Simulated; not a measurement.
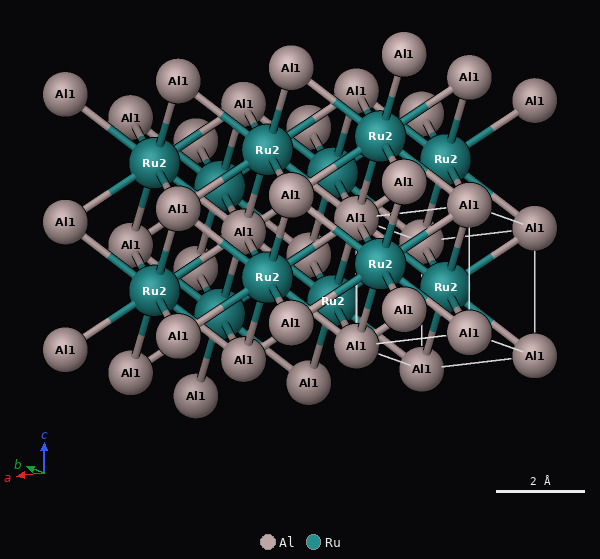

Fig. 1: The structure as given in the input (ball-and-stick view of the cell of the calculation, repeated 3 × 2 × 2, seen at an oblique angle; atoms are numbered from 1 in the order of the input). Near neighbours in the crystal (not all of them lie inside the picture): Al has 8 Ru at 2.59 Å; Ru has 8 Al at 2.59 Å.

## AlRu: one change and its effect

System: AlRu (Pm-3m, 2 atoms in the cell).
Method of the first run: DFT r2SCAN, scalar-relativistic, plane waves, PAW, no spin polarisation.

The structure derives from an entry of the Crystallography Open Database. Text and figures count atoms from 1; the logs count them from 0 in places.

## Input file, the first run
```yaml
crystal:
  lattice:
    - [2.9916, 0.0, 0.0]
    - [0.0, 2.9916, 0.0]
    - [0.0, 0.0, 2.9916]
  atoms:
    - { symbol: Al, position: [0.0, 0.0, 0.0] }
    - { symbol: Ru, position: [0.5, 0.5, 0.5] }
basis:
  ecutwfc: 350.0
kpoints:
  mp_grid: { grid: [10, 10, 10] }
hamiltonian:
  xc: r2scan
scf:
  occupations: { method: gaussian, width: 0.15 }
output:
  forces: true
  stress: true
  eigenvalues: true
```

Launched with:
```bash
dft run input.yaml --threads 1 --pin off --max-ram 2560MiB --backend cpu --events-out ev --progress --plain --runs-dir out
```

Hardware: 1 thread of Arm Neoverse V2, 112 GiB of memory available, shared host.

## Output, shortened to warnings, some set-up lines, iterations and results (the first run)
```
Warning: basis.ecutwfc = 350 eV is below the records' recommended 500 eV, and the density's cutoff is lower with it unless basis.ecutrho_ratio is high enough to keep the records' density cutoff: compare with a run at a higher cutoff
Basis set: ecut = 350 eV, 389 PW (Γ), exchange–correlation on 80×80×80 points (64 copies of the dense FFT grid, shifted against one another)
Symmetry: 48 space group operations
k-points: 56 of 1000
Initial density: superposition of atomic densities (neutral atoms: chi_scale 0, normalization atom), corrected by the library's trained network
[...]
SCF iter   1: F=—  HF=-6432.514983 eV  |F-HF|=—  |Δ(HF+E_count)|=         —  Δρ=7.98e-3  dr2=7.59e-3  dr2_τ=2.38e-2  ethr=1.77e-3  ⟨swp⟩=4.9  Hψ=3887  notcnv=0
SCF iter   2: F=—  HF=-6432.533506 eV  |F-HF|=—  |Δ(HF+E_count)|=   1.85e-2  Δρ=4.42e-3  dr2=2.76e-3  dr2_τ=8.92e-5  ethr=4.00e-5  ⟨swp⟩=2.1  Hψ=1737  notcnv=0
SCF iter   3: F=—  HF=-6432.534242 eV  |F-HF|=—  |Δ(HF+E_count)|=   7.36e-4  Δρ=3.68e-3  dr2=4.98e-3  dr2_τ=3.93e-4  ethr=1.45e-5  ⟨swp⟩=2.0  Hψ=1080  notcnv=0
SCF iter   4: F=—  HF=-6432.533167 eV  |F-HF|=—  |Δ(HF+E_count)|=   1.07e-3  Δρ=4.52e-4  dr2=2.77e-5  dr2_τ=6.19e-6  ethr=1.45e-5  ⟨swp⟩=2.4  Hψ=1131  notcnv=0
SCF iter   5: F=—  HF=-6432.533173 eV  |F-HF|=—  |Δ(HF+E_count)|=   5.88e-6  Δρ=1.75e-4  dr2=6.39e-6  dr2_τ=3.99e-7  ethr=1.46e-7  ⟨swp⟩=2.7  Hψ=1290  notcnv=0
SCF iter   6: F=-6432.533174 eV  HF=-6432.533174 eV  |F-HF|=1.24e-8  |Δ(HF+E_count)|=   1.23e-6  Δρ=1.48e-5  dr2=1.70e-8  dr2_τ=4.62e-9  ethr=5.26e-10  ⟨swp⟩=3.9  Hψ=3552  …
SCF 1 converged in 6 iterations: F = -6432.533174 eV  dr2 = 1.70e-8
SCF converged after 6 iterations
Free energy (F): -6432.533174 eV
Harris-Foulkes:  -6432.533174 eV  (|F-HF|=1.24e-8)
Internal energy: -6432.515229 eV  (E = F + TS)
E sigma→0 (E₀):  -6432.524202 eV
Entropy (-TS):   -0.017946 eV (-8.973 meV/atom)
Fermi energy:    15.975834 eV
--- Per-component energies (eV) ---
  E_band       = -136.495511
  E_kinetic    = 543.360531
  E_local      = -1797.244171  (includes V_loc(G=0)·N_el)
  E_nonlocal   = 353.599583
  E_hartree    = 639.004089
  E_xc         = -222.883039
  E_vxc        = -301.391584  (∫ρ·V_xc dr)
  E_paw        = -3953.157263  (= ΣΔE_a)
  E_vpaw       = -233.433450  (= ΣTr[D̂ρ^β])
  E_aug_tail   = -0.000120  (compensation charges beyond the density's cutoff)
  E_vtau       = 20.608659  (kinetic-family band-sum trace: ∫τ·v_τ [+ j·A + Jᵃ·Aᵃ] dr)
  E_ewald      = -1994.823776
  E_core_change = -0.371064  (= ΣΔE_core)
  E_smearing   = -0.017946  (= −TS)
  E_closure    = -0.000000  (closes the sum)
  Σ components = -6432.533174   (vs F -6432.533174, Δ=0.00e0)
--- Forces (eV/Å), atoms counted from 1 ---
  atom   1  Al    -0.00000000    -0.00000000     0.00000000
  atom   2  Ru     0.00000000    -0.00000000    -0.00000000
  max |Σ_I F_I| component: 8.45e-30 eV/Å
--- Stress (GPa, compression-positive) ---
       -1.962972      -0.000000       0.000000
       -0.000000      -1.962972       0.000000
        0.000000       0.000000      -1.962972
  P = ⅓ Tr σ = -1.9630 GPa (-19.630 kbar)
```

The second run used a changed input.

## The two runs side by side

| quantity | the first run | the second run |
| --- | --- | --- |
| outcome | converged | converged |
| free energy per atom (eV) | −3216.2666 | −3216.2470 |
| energy per atom, smearing taken to zero (eV) | −3216.2621 | −3216.2410 |
| gap on the mesh (eV) | 0.00 | 0.00 |
| pressure (GPa) | −1.96 | −1.58 |
| largest force (eV/Å) | 0.000 | 0.000 |
| SCF iterations | 6 | 6 |
| irreducible k-points | 56 | 35 |
| plane waves at Γ | 389 | 389 |
| wall time (shared host) | 1.8 s | 1.4 s |

Which change of the input explains these differences?

The change (lines with − go, lines with + come):
```diff
-  mp_grid: { grid: [10, 10, 10] }
+  mp_grid: { grid: [8, 8, 8] }
```

The free energy of the second run is 19.6 meV per atom higher, which measures how much it depends on this numerical setting. The pressure goes from −1.96 to −1.58 GPa. The number of SCF iterations is the same. The irreducible k-points go from 56 to 35.

## Output, shortened to warnings, some set-up lines, iterations and results (the second run)
```
Warning: basis.ecutwfc = 350 eV is below the records' recommended 500 eV, and the density's cutoff is lower with it unless basis.ecutrho_ratio is high enough to keep the records' density cutoff: compare with a run at a higher cutoff
Basis set: ecut = 350 eV, 389 PW (Γ), exchange–correlation on 80×80×80 points (64 copies of the dense FFT grid, shifted against one another)
Symmetry: 48 space group operations
k-points: 35 of 512
Initial density: superposition of atomic densities (neutral atoms: chi_scale 0, normalization atom), corrected by the library's trained network
[...]
SCF iter   1: F=—  HF=-6432.475392 eV  |F-HF|=—  |Δ(HF+E_count)|=         —  Δρ=8.20e-3  dr2=6.54e-3  dr2_τ=2.43e-2  ethr=1.77e-3  ⟨swp⟩=4.9  Hψ=2397  notcnv=0
SCF iter   2: F=—  HF=-6432.494429 eV  |F-HF|=—  |Δ(HF+E_count)|=   1.90e-2  Δρ=5.06e-3  dr2=3.23e-3  dr2_τ=9.10e-5  ethr=3.44e-5  ⟨swp⟩=2.1  Hψ=1058  notcnv=0
SCF iter   3: F=—  HF=-6432.495360 eV  |F-HF|=—  |Δ(HF+E_count)|=   9.32e-4  Δρ=4.01e-3  dr2=6.16e-3  dr2_τ=4.57e-4  ethr=1.70e-5  ⟨swp⟩=2.0  Hψ=668  notcnv=0
SCF iter   4: F=—  HF=-6432.494057 eV  |F-HF|=—  |Δ(HF+E_count)|=   1.30e-3  Δρ=5.97e-4  dr2=5.66e-5  dr2_τ=1.43e-5  ethr=1.70e-5  ⟨swp⟩=2.3  Hψ=704  notcnv=0
SCF iter   5: F=—  HF=-6432.494052 eV  |F-HF|=—  |Δ(HF+E_count)|=   5.34e-6  Δρ=1.95e-4  dr2=7.26e-6  dr2_τ=4.17e-7  ethr=2.98e-7  ⟨swp⟩=2.5  Hψ=825  notcnv=0
SCF iter   6: F=-6432.494053 eV  HF=-6432.494053 eV  |F-HF|=1.04e-9  |Δ(HF+E_count)|=   1.11e-6  Δρ=1.63e-5  dr2=4.27e-8  dr2_τ=4.16e-9  ethr=5.26e-10  ⟨swp⟩=3.8  Hψ=2135  …
SCF 1 converged in 6 iterations: F = -6432.494053 eV  dr2 = 4.27e-8
SCF converged after 6 iterations
Free energy (F): -6432.494053 eV
Harris-Foulkes:  -6432.494053 eV  (|F-HF|=1.04e-9)
Internal energy: -6432.470083 eV  (E = F + TS)
E sigma→0 (E₀):  -6432.482068 eV
Entropy (-TS):   -0.023970 eV (-11.985 meV/atom)
Fermi energy:    16.027513 eV
--- Per-component energies (eV) ---
  E_band       = -136.016639
  E_kinetic    = 543.587380
  E_local      = -1797.943215  (includes V_loc(G=0)·N_el)
  E_nonlocal   = 353.728266
  E_hartree    = 639.473565
  E_xc         = -222.901248
  E_vxc        = -301.420253  (∫ρ·V_xc dr)
  E_paw        = -3953.219871  (= ΣΔE_a)
  E_vpaw       = -233.525866  (= ΣTr[D̂ρ^β])
  E_aug_tail   = -0.000120  (compensation charges beyond the density's cutoff)
  E_vtau       = 20.613599  (kinetic-family band-sum trace: ∫τ·v_τ [+ j·A + Jᵃ·Aᵃ] dr)
  E_ewald      = -1994.823776
  E_core_change = -0.371064  (= ΣΔE_core)
  E_smearing   = -0.023970  (= −TS)
  E_closure    = 0.000000  (closes the sum)
  Σ components = -6432.494053   (vs F -6432.494053, Δ=0.00e0)
--- Forces (eV/Å), atoms counted from 1 ---
  atom   1  Al    -0.00000000     0.00000000     0.00000000
  atom   2  Ru     0.00000000     0.00000000     0.00000000
  max |Σ_I F_I| component: 4.62e-29 eV/Å
--- Stress (GPa, compression-positive) ---
       -1.583656      -0.000000       0.000000
       -0.000000      -1.583656       0.000000
        0.000000       0.000000      -1.583656
  P = ⅓ Tr σ = -1.5837 GPa (-15.837 kbar)
```

For both runs: Warnings: the cutoff is below the recommended one.
